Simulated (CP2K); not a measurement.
# LiBr at PBE/SZV: moving one setting at a time

Which settings matter? One reference run, then one change at a time; some changes are unwise on purpose.

Computed with CP2K 2026.2 (PBE/SZV, atoms fixed, no spin polarisation, unless a step's input says otherwise).

## Step 1: Starting point

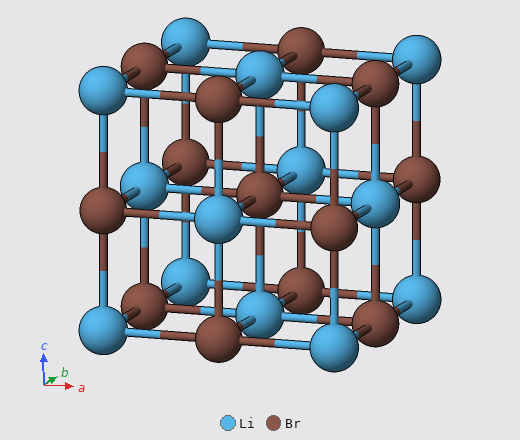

The starting structure, seen slightly off an axis (lithium blue, bromine brown). Atoms on the faces are drawn again on the opposite ones. The cell drawn here is the conventional one.

Coordinates:

```xyz
2
Lattice="3.8743 0.0000 0.0000 1.9372 3.3552 0.0000 1.9372 1.1184 3.1634" Properties=species:S:1:pos:R:3 pbc="T T T"
Li    0.0000    0.0000    0.0000
Br    3.8743    2.2368    1.5817
```

## Step 2: The reference run

A small atomic basis brings errors of its own in gap and pressure, and the grid adds noise to the pressure.

Contents of run.inp:

```
&GLOBAL
 PROJECT run
 RUN_TYPE ENERGY_FORCE
 PRINT_LEVEL LOW
&END GLOBAL
&FORCE_EVAL
 METHOD QS
 STRESS_TENSOR ANALYTICAL
 &DFT
  BASIS_SET_FILE_NAME BASIS_MOLOPT
  POTENTIAL_FILE_NAME GTH_POTENTIALS
  &QS
   EXTRAPOLATION USE_GUESS
  &END QS
  &MGRID
   CUTOFF 500
   REL_CUTOFF 50
  &END MGRID
  &XC
   &XC_FUNCTIONAL PBE
   &END XC_FUNCTIONAL
  &END XC
  &KPOINTS
   SCHEME MONKHORST-PACK 5 5 5
   SYMMETRY F
   FULL_GRID F
  &END KPOINTS
  &SCF
   ADDED_MOS 8
   EPS_SCF 1e-6
   MAX_SCF 80
   &DIAGONALIZATION
   &END DIAGONALIZATION
   &MIXING
    METHOD BROYDEN_MIXING
    ALPHA 0.3
   &END MIXING
   &SMEAR
    METHOD FERMI_DIRAC
    ELECTRONIC_TEMPERATURE [K] 232
   &END SMEAR
   &PRINT
    &ITERATION_INFO
    &END ITERATION_INFO
   &END PRINT
  &END SCF
  &PRINT
   &BAND_STRUCTURE
    FILE_NAME bands.bs
    ADDED_MOS 6
    &KPOINT_SET
     UNITS B_VECTOR
     SPECIAL_POINT 0.00000000 0.00000000 0.00000000
     NPOINTS 0
    &END KPOINT_SET
    &KPOINT_SET
     UNITS B_VECTOR
     SPECIAL_POINT 0.50000000 0.00000000 0.50000000
     NPOINTS 0
    &END KPOINT_SET
    &KPOINT_SET
     UNITS B_VECTOR
     SPECIAL_POINT 0.62500000 0.25000000 0.62500000
     NPOINTS 0
    &END KPOINT_SET
    &KPOINT_SET
     UNITS B_VECTOR
     SPECIAL_POINT 0.37500000 0.37500000 0.75000000
     NPOINTS 0
    &END KPOINT_SET
    &KPOINT_SET
     UNITS B_VECTOR
     SPECIAL_POINT 0.50000000 0.50000000 0.50000000
     NPOINTS 0
    &END KPOINT_SET
    &KPOINT_SET
     UNITS B_VECTOR
     SPECIAL_POINT 0.50000000 0.25000000 0.75000000
     NPOINTS 0
    &END KPOINT_SET
    &KPOINT_SET
     UNITS B_VECTOR
     SPECIAL_POINT -0.08333300 0.00000000 0.08333300
     NPOINTS 0
    &END KPOINT_SET
   &END BAND_STRUCTURE
  &END PRINT
 &END DFT
 &SUBSYS
  &CELL
   A 3.87430676 0.00000000 0.00000000
   B 1.93715338 3.35524808 0.00000000
   C 1.93715338 1.11841603 3.16335823
  &END CELL
  &COORD
   SCALED
   Li 0.00000000 -0.00000000 -0.00000000
   Br 0.50000000 0.50000000 0.50000000
  &END COORD
  &KIND Li
   BASIS_SET SZV-MOLOPT-SR-GTH
   POTENTIAL GTH-PBE
  &END KIND
  &KIND Br
   BASIS_SET SZV-MOLOPT-SR-GTH
   POTENTIAL GTH-PBE
  &END KIND
 &END SUBSYS
 &PRINT
  &STRESS_TENSOR
  &END STRESS_TENSOR
  &FORCES
  &END FORCES
 &END PRINT
&END FORCE_EVAL
```

Command:

```
> cp2k.psmp -i run.inp
```

Output (excerpt; [...] marks lines left out):

```text
[...]
 CP2K| version string:                                       CP2K version 2026.2
[...]
                             - Atoms:                                          2
[...]
                             - Spherical basis functions:                      6
[...]
 Number of electrons:                                                         10
[...]
     1 NoMix/Diag. 0.30E+00    0.2     0.83642299       -21.0161744758 -2.10E+01
[...]
     8 Broy./Diag. 0.30E+00    0.3     0.00000029       -20.9498558379  2.66E-06
  *** SCF run converged in     8 steps ***
[...]
  Overlap energy of the core charge distribution:               0.00000000000002
  Self energy of the core charge distribution:                -33.99242240875233
  Core Hamiltonian energy:                                      7.12403963571932
  Hartree energy:                                              10.53230844716364
  Exchange-correlation energy:                                 -4.61378151206459
  Electronic entropic energy:                                  -0.00000000000000
  Fermi energy:                                                 0.17909638221976
  Total energy:                                               -20.94985583793394
  Total energy (extrapolated to T->0):                        -20.94985583793394
[...]
 ENERGY| Total FORCE_EVAL ( QS ) energy [hartree]            -20.949862662433006
 FORCES| Atomic forces [hartree/bohr]
 FORCES|   Atom     x               y               z               |f|
 FORCES|      1  1.91875877E-16  6.73464766E-17  3.97579994E-17   2.07201831E-16
 FORCES|      2  2.61263733E-15  1.26874455E-15 -4.95129949E-15   5.74029208E-15
 FORCES| Sum     2.80451321E-15  1.33609102E-15 -4.91154149E-15
 FORCES| Total atomic force                                       5.81151214E-15
 STRESS| Analytical stress tensor [bar]
 STRESS|                        x                   y                   z
 STRESS|      x        4.56353600176E+04   3.45145499515E-01   2.44054730390E-01
 STRESS|      y        3.45145499515E-01   4.56349573111E+04   1.41487098547E-01
 STRESS|      z        2.44054730390E-01   1.41487098547E-01   4.56348642547E+04
 STRESS| 1/3 Trace                                             4.56350605278E+04
 STRESS| Determinant                                           9.50376945683E+13
[...]
```

It took 3.6 s on 2 threads of Arm Neoverse V2, shared host; peak memory 0.23 GiB.

Gap 4.51 eV; pressure 4.6 GPa.

## Step 3: Change: XC_FUNCTIONAL = OLYP

Edit run.inp of step 2 so:

```diff
@@ -19,3 +19,3 @@
   &XC
-   &XC_FUNCTIONAL PBE
+   &XC_FUNCTIONAL OLYP
    &END XC_FUNCTIONAL
```

Command:

```
> cp2k.psmp -i run.inp
```

Output (excerpt; [...] marks lines left out):

```text
[...]
 CP2K| version string:                                       CP2K version 2026.2
[...]
                             - Atoms:                                          2
[...]
                             - Spherical basis functions:                      6
[...]
 Number of electrons:                                                         10
[...]
     1 NoMix/Diag. 0.30E+00    0.2     0.85528622       -21.0228550167 -2.10E+01
[...]
     9 Broy./Diag. 0.30E+00    0.3     0.00000087       -20.9697904546  1.51E-06
  *** SCF run converged in     9 steps ***
[...]
  Overlap energy of the core charge distribution:               0.00000000000002
  Self energy of the core charge distribution:                -33.99242240875233
  Core Hamiltonian energy:                                      7.17462759729025
  Hartree energy:                                              10.49742933000519
  Exchange-correlation energy:                                 -4.64942497312123
  Electronic entropic energy:                                  -0.00000000000000
  Fermi energy:                                                 0.19145051152268
  Total energy:                                               -20.96979045457810
  Total energy (extrapolated to T->0):                        -20.96979045457810
[...]
 ENERGY| Total FORCE_EVAL ( QS ) energy [hartree]            -20.969792761764332
 FORCES| Atomic forces [hartree/bohr]
 FORCES|   Atom     x               y               z               |f|
 FORCES|      1  7.16518969E-17  4.61332184E-17 -4.06310778E-16   4.15151438E-16
 FORCES|      2  5.53903337E-15  2.86825786E-15 -3.30834778E-16   6.24637858E-15
 FORCES| Sum     5.61068526E-15  2.91439107E-15 -7.37145556E-16
 FORCES| Total atomic force                                       6.36528460E-15
 STRESS| Analytical stress tensor [bar]
 STRESS|                        x                   y                   z
 STRESS|      x        6.31310520417E+04  -1.15870232843E+00  -8.19326294291E-01
 STRESS|      y       -1.15870232843E+00   6.31323870340E+04  -4.72560872769E-01
 STRESS|      z       -8.19326294291E-01  -4.72560872769E-01   6.31327266208E+04
 STRESS| 1/3 Trace                                             6.31320552321E+04
 STRESS| Determinant                                           2.51622679654E+14
[...]
```

It took 3.8 s on 2 threads of Arm Neoverse V2, shared host; peak memory 0.23 GiB.

Totals of another method or basis aren't compared here.

## Step 4: Change: XC_FUNCTIONAL = BLYP

Edit run.inp of step 3 so:

```diff
@@ -19,3 +19,3 @@
   &XC
-   &XC_FUNCTIONAL OLYP
+   &XC_FUNCTIONAL BLYP
    &END XC_FUNCTIONAL
```

Command:

```
> cp2k.psmp -i run.inp
```

Output (excerpt; [...] marks lines left out):

```text
[...]
 CP2K| version string:                                       CP2K version 2026.2
[...]
                             - Atoms:                                          2
[...]
                             - Spherical basis functions:                      6
[...]
 Number of electrons:                                                         10
[...]
     1 NoMix/Diag. 0.30E+00    0.2     0.85323132       -20.9832364389 -2.10E+01
[...]
     9 Broy./Diag. 0.30E+00    0.3     0.00000062       -20.9225176595 -5.69E-06
  *** SCF run converged in     9 steps ***
[...]
  Overlap energy of the core charge distribution:               0.00000000000002
  Self energy of the core charge distribution:                -33.99242240875233
  Core Hamiltonian energy:                                      7.13674004193351
  Hartree energy:                                              10.52328451782566
  Exchange-correlation energy:                                 -4.59011981048622
  Electronic entropic energy:                                  -0.00000000000000
  Fermi energy:                                                 0.18547186490283
  Total energy:                                               -20.92251765947936
  Total energy (extrapolated to T->0):                        -20.92251765947936
[...]
 ENERGY| Total FORCE_EVAL ( QS ) energy [hartree]            -20.922518139646286
 FORCES| Atomic forces [hartree/bohr]
 FORCES|   Atom     x               y               z               |f|
 FORCES|      1 -1.57958503E-16  4.60151770E-17 -3.89784248E-16   4.23083969E-16
 FORCES|      2  6.50519676E-15  3.11453180E-15  6.17499457E-16   7.23872909E-15
 FORCES| Sum     6.34723826E-15  3.16054698E-15  2.27715209E-16
 FORCES| Total atomic force                                       7.09424731E-15
 STRESS| Analytical stress tensor [bar]
 STRESS|                        x                   y                   z
 STRESS|      x        5.36951784077E+04   2.00484770690E+00   1.41764144195E+00
 STRESS|      y        2.00484770690E+00   5.36928594019E+04   8.19013241801E-01
 STRESS|      z        1.41764144195E+00   8.19013241801E-01   5.36922870106E+04
 STRESS| 1/3 Trace                                             5.36934416067E+04
 STRESS| Determinant                                           1.54797422324E+14
[...]
```

It took 3.8 s on 2 threads of Arm Neoverse V2, shared host; peak memory 0.23 GiB.

Totals of another method or basis aren't compared here.

## Step 5: Change: REL_CUTOFF = 80

Edit run.inp of step 4 so:

```diff
@@ -16,6 +16,6 @@
    CUTOFF 500
-   REL_CUTOFF 50
+   REL_CUTOFF 80
   &END MGRID
   &XC
-   &XC_FUNCTIONAL BLYP
+   &XC_FUNCTIONAL PBE
    &END XC_FUNCTIONAL
```

Command:

```
> cp2k.psmp -i run.inp
```

Output (excerpt; [...] marks lines left out):

```text
[...]
 CP2K| version string:                                       CP2K version 2026.2
[...]
                             - Atoms:                                          2
[...]
                             - Spherical basis functions:                      6
[...]
 Number of electrons:                                                         10
[...]
     1 NoMix/Diag. 0.30E+00    0.2     0.83642299       -21.0161744755 -2.10E+01
[...]
     8 Broy./Diag. 0.30E+00    0.4     0.00000029       -20.9498558379  2.66E-06
  *** SCF run converged in     8 steps ***
[...]
  Overlap energy of the core charge distribution:               0.00000000000002
  Self energy of the core charge distribution:                -33.99242240875233
  Core Hamiltonian energy:                                      7.12403963862849
  Hartree energy:                                              10.53230844512260
  Exchange-correlation energy:                                 -4.61378151287181
  Electronic entropic energy:                                  -0.00000000000000
  Fermi energy:                                                 0.17909638144927
  Total energy:                                               -20.94985583787303
  Total energy (extrapolated to T->0):                        -20.94985583787303
[...]
 ENERGY| Total FORCE_EVAL ( QS ) energy [hartree]            -20.949862662366776
 FORCES| Atomic forces [hartree/bohr]
 FORCES|   Atom     x               y               z               |f|
 FORCES|      1  4.50120490E-17 -1.28205205E-16  4.95814090E-16   5.14095585E-16
 FORCES|      2  3.60046287E-15  7.04305698E-16 -5.16005820E-15   6.33131740E-15
 FORCES| Sum     3.64547492E-15  5.76100493E-16 -4.66424411E-15
 FORCES| Total atomic force                                       5.94781912E-15
 STRESS| Analytical stress tensor [bar]
 STRESS|                        x                   y                   z
 STRESS|      x        4.56353539353E+04   3.43058134114E-01   2.42578740131E-01
 STRESS|      y        3.43058134114E-01   4.56349536390E+04   1.40634937698E-01
 STRESS|      z        2.42578740131E-01   1.40634937698E-01   4.56348611851E+04
 STRESS| 1/3 Trace                                             4.56350562531E+04
 STRESS| Determinant                                           9.50376678616E+13
[...]
```

It took 4 s on 2 threads of Arm Neoverse V2, shared host; peak memory 0.23 GiB.

Against the reference run the gap moves by 0.00 eV and the energy by 0.0 meV/atom.

## Step 6: Change: CUTOFF = 280

Edit run.inp of step 5 so:

```diff
@@ -15,4 +15,4 @@
   &MGRID
-   CUTOFF 500
-   REL_CUTOFF 80
+   CUTOFF 280
+   REL_CUTOFF 50
   &END MGRID
```

Command:

```
> cp2k.psmp -i run.inp
```

Output (excerpt; [...] marks lines left out):

```text
[...]
 CP2K| version string:                                       CP2K version 2026.2
[...]
                             - Atoms:                                          2
[...]
                             - Spherical basis functions:                      6
[...]
 Number of electrons:                                                         10
[...]
     1 NoMix/Diag. 0.30E+00    0.2     0.83647103       -21.0163331152 -2.10E+01
[...]
     8 Broy./Diag. 0.30E+00    0.2     0.00000065       -20.9500590306 -1.84E-06
  *** SCF run converged in     8 steps ***
[...]
  Overlap energy of the core charge distribution:               0.00000000000002
  Self energy of the core charge distribution:                -33.99242240875233
  Core Hamiltonian energy:                                      7.12418555331708
  Hartree energy:                                              10.53220653252863
  Exchange-correlation energy:                                 -4.61402870771699
  Electronic entropic energy:                                  -0.00000000000000
  Fermi energy:                                                 0.17912151317385
  Total energy:                                               -20.95005903062360
  Total energy (extrapolated to T->0):                        -20.95005903062360
[...]
 ENERGY| Total FORCE_EVAL ( QS ) energy [hartree]            -20.950062305454949
 FORCES| Atomic forces [hartree/bohr]
 FORCES|   Atom     x               y               z               |f|
 FORCES|      1  1.53468600E-16 -1.52800513E-16 -1.08599371E-15   1.10737660E-15
 FORCES|      2 -1.51972714E-15  5.67699978E-15 -4.09063305E-15   7.16038937E-15
 FORCES| Sum    -1.36625854E-15  5.52419927E-15 -5.17662676E-15
 FORCES| Total atomic force                                       7.69291262E-15
 STRESS| Analytical stress tensor [bar]
 STRESS|                        x                   y                   z
 STRESS|      x        4.78508307951E+04   8.69013386993E+02   6.14485263324E+02
 STRESS|      y        8.69013386993E+02   4.68473764297E+04   3.54773818323E+02
 STRESS|      z        6.14485263324E+02   3.54773818323E+02   4.65965204553E+04
 STRESS| 1/3 Trace                                             4.70982425601E+04
 STRESS| Determinant                                           1.04396240106E+14
[...]
```

It took 2.6 s on 2 threads of Arm Neoverse V2, shared host; peak memory 0.18 GiB.

Against the reference run the gap moves by 0.00 eV and the energy by -2.7 meV/atom.

## Step 7: Change: ELECTRONIC_TEMPERATURE = 1000

Edit run.inp of step 6 so:

```diff
@@ -15,3 +15,3 @@
   &MGRID
-   CUTOFF 280
+   CUTOFF 500
    REL_CUTOFF 50
@@ -39,3 +39,3 @@
     METHOD FERMI_DIRAC
-    ELECTRONIC_TEMPERATURE [K] 232
+    ELECTRONIC_TEMPERATURE [K] 1000
    &END SMEAR
```

Command:

```
> cp2k.psmp -i run.inp
```

Output (excerpt; [...] marks lines left out):

```text
[...]
 CP2K| version string:                                       CP2K version 2026.2
[...]
                             - Atoms:                                          2
[...]
                             - Spherical basis functions:                      6
[...]
 Number of electrons:                                                         10
[...]
     1 NoMix/Diag. 0.30E+00    0.2     0.83642299       -21.0161744758 -2.10E+01
[...]
     8 Broy./Diag. 0.30E+00    0.3     0.00000029       -20.9498558379  2.66E-06
  *** SCF run converged in     8 steps ***
[...]
  Overlap energy of the core charge distribution:               0.00000000000002
  Self energy of the core charge distribution:                -33.99242240875233
  Core Hamiltonian energy:                                      7.12403963571224
  Hartree energy:                                              10.53230844716645
  Exchange-correlation energy:                                 -4.61378151206092
  Electronic entropic energy:                                  -0.00000000000066
  Fermi energy:                                                 0.15499809549957
  Total energy:                                               -20.94985583793520
  Total energy (extrapolated to T->0):                        -20.94985583793487
[...]
 ENERGY| Total FORCE_EVAL ( QS ) energy [hartree]            -20.949862662434274
 FORCES| Atomic forces [hartree/bohr]
 FORCES|   Atom     x               y               z               |f|
 FORCES|      1 -2.00210025E-16 -2.39126243E-16 -9.69247873E-17   3.26588164E-16
 FORCES|      2  1.99174783E-15  2.42795986E-15 -3.09088231E-15   4.40631387E-15
 FORCES| Sum     1.79153780E-15  2.18883361E-15 -3.18780709E-15
 FORCES| Total atomic force                                       4.26177362E-15
 STRESS| Analytical stress tensor [bar]
 STRESS|                        x                   y                   z
 STRESS|      x        4.56353600153E+04   3.45145495641E-01   2.44054730983E-01
 STRESS|      y        3.45145495641E-01   4.56349573088E+04   1.41487100112E-01
 STRESS|      z        2.44054730983E-01   1.41487100112E-01   4.56348642524E+04
 STRESS| 1/3 Trace                                             4.56350605255E+04
 STRESS| Determinant                                           9.50376945538E+13
[...]
```

Run time: 3.6 s. Hardware: 2 threads of Arm Neoverse V2, shared host; peak memory 0.23 GiB.

Against the reference run the gap moves by 0.00 eV and the energy by 0.0 meV/atom.

## Step 8: Change: MAX_SCF = 2

Edit run.inp of step 7 so:

```diff
@@ -30,3 +30,3 @@
    EPS_SCF 1e-6
-   MAX_SCF 80
+   MAX_SCF 2
    &DIAGONALIZATION
@@ -39,3 +39,3 @@
     METHOD FERMI_DIRAC
-    ELECTRONIC_TEMPERATURE [K] 1000
+    ELECTRONIC_TEMPERATURE [K] 232
    &END SMEAR
```

Command:

```
> cp2k.psmp -i run.inp
```

Output:

```text
[... start of the log left out ...]
 * /| |                                                                        *
 *******************************************************************************

 ===== Routine Calling Stack =====

            4 scf_env_do_scf
            3 qs_energies
            2 qs_forces
            1 CP2K

Program received signal SIGABRT: Process abort signal.

Backtrace for this error:
#0  0x5ab123d6f957 in ???
#1  0x5ab144624cac in __pthread_kill_implementation
#2  0x5ab1445cbfb7 in raise
#3  0x5ab1445b5d37 in abort
#4  0x5ab124442d83 in ???
#5  0x5ab124444297 in ???
#6  0x5ab1253199ab in ???
#7  0x5ab125323c7b in ???
#8  0x5ab12519555b in ???
#9  0x5ab124024d13 in ???
#10  0x5ab123e1a0cf in ???
#11  0x5ab1246f745f in ???
#12  0x5ab1246f9d0b in ???
#13  0x5ab123e10db3 in ???
#14  0x5ab123e0ef13 in ???
#15  0x5ab1445b6573 in __libc_start_call_main
#16  0x5ab1445b6657 in __libc_start_main_impl
#17  0x5ab123e0f06f in ???
#18  0xffffffffffffffff in ???
```

It took 1.2 s on 2 threads of Arm Neoverse V2, shared host; peak memory 0.23 GiB.

The run did not converge: «SCF run NOT converged».

## Step 9: Results

| change | ends | gap (eV) | energy (meV/atom) | pressure (GPa) | time |
| --- | --- | --- | --- | --- | --- |
| none | converged | 4.51 | 0 | 4.6 | 3.6 s |
| XC_FUNCTIONAL = OLYP | converged | +0.66 | – | +1.7 | 3.8 s |
| XC_FUNCTIONAL = BLYP | converged | +0.11 | – | +0.8 | 3.8 s |
| REL_CUTOFF = 80 | converged | 0.00 | 0.0 | 0.0 | 4 s |
| CUTOFF = 280 | converged | 0.00 | -2.7 | +0.1 | 2.6 s |
| ELECTRONIC_TEMPERATURE = 1000 | converged | 0.00 | 0.0 | 0.0 | 3.6 s |
| MAX_SCF = 2 | not converged | – | – | – | 1.2 s |

The first row holds values, the others changes from it. Keys are the program's: temperature in eV (tblite) or K (CP2K), cutoffs in Ry, CUTOFP in Å. Among the numerical settings, CUTOFF = 280 moves the energy most (-2.7 meV/atom). 1 of the 6 changes gave no result. The changed runs test settings; they are no properties of the crystal.
